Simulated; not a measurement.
Cell and atoms:

```yaml
crystal:
  lattice:
    - [3.29473, 0.00000, 0.00000]
    - [-1.64737, 2.85332, 0.00000]
    - [0.00000, 0.00000, 15.96754]
  atoms:
    - { symbol: Sn, position: [0.66667, 0.33333, 0.33333] }
    - { symbol: O, position: [0.33333, 0.66667, 0.40894] }
    - { symbol: O, position: [0.00000, 0.00000, 0.25773] }
    - { symbol: Sn, position: [0.33333, 0.66667, 0.66667] }
    - { symbol: O, position: [0.00000, 0.00000, 0.74227] }
    - { symbol: O, position: [0.66667, 0.33333, 0.59106] }
    - { symbol: Sn, position: [0.00000, 0.00000, 0.00000] }
    - { symbol: O, position: [0.66667, 0.33333, 0.07561] }
    - { symbol: O, position: [0.33333, 0.66667, 0.92439] }
```

**Say what kind of structure these coordinates give.**

Its composition is SnO₂. The atoms follow space group R-3m (No. 166); the Bravais lattice is rhombohedral (trigonal R). The arrangement is known as cadmium chloride (CdCl₂) type. In the cell are 3 Sn, 6 O, which makes 3 formula units. The polyhedra are SnO6 octahedra; they share edges. The Sn atoms are each bonded to six O in an octahedral arrangement at 2.25 Å. The coordination shell of O holds three Sn in a trigonal pyramidal arrangement at 2.25 Å. The contacts within bonding distance build SnO2 layers parallel to (001).

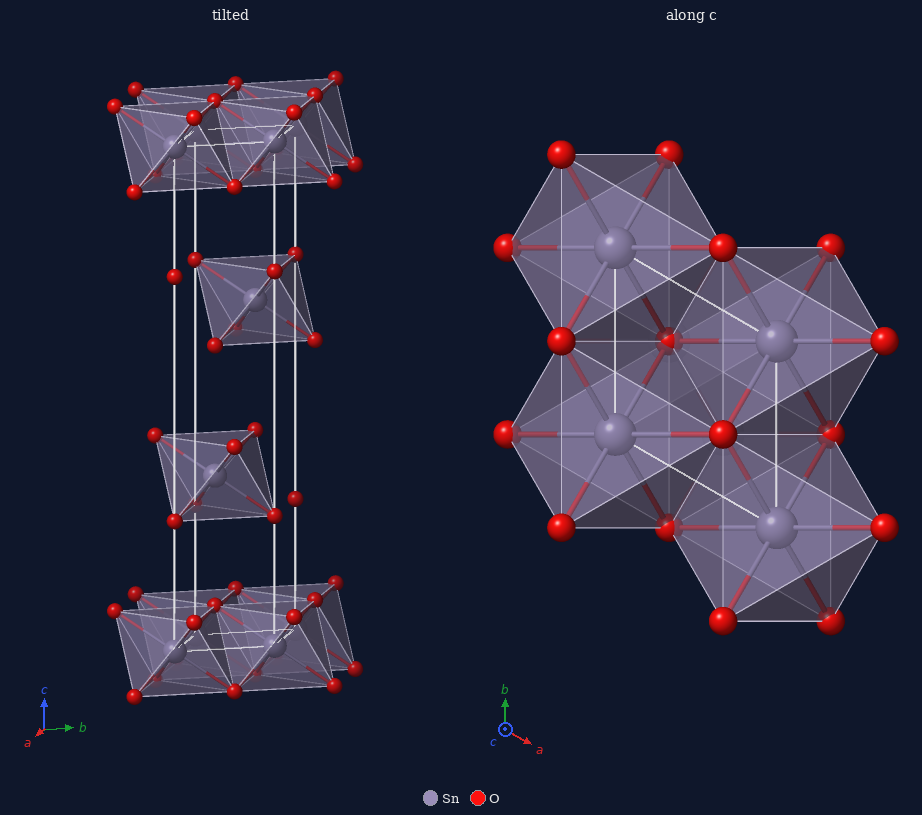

Polyhedral representation of a periodic structure, projected slightly off an axis and along the c axis. The lines enclose the conventional unit cell; boundary atoms appear with their images. Some neighbours outside the box are added.

The model was built from a structure listed in the Materials Project. The cell was then strained or its atoms displaced on purpose. The program was used for an electronic-structure calculation on it.

At this level of theory the cell isn't at rest (stretched, at -15 GPa and forces up to 2.4 eV/Å), so its distances can differ from those at equilibrium, the more so the softer the solid.

Run time: the PBE single point behind this (3 atoms in its input) took 7.5 s (wall time) on one thread (processor not recorded). The program was a development build.
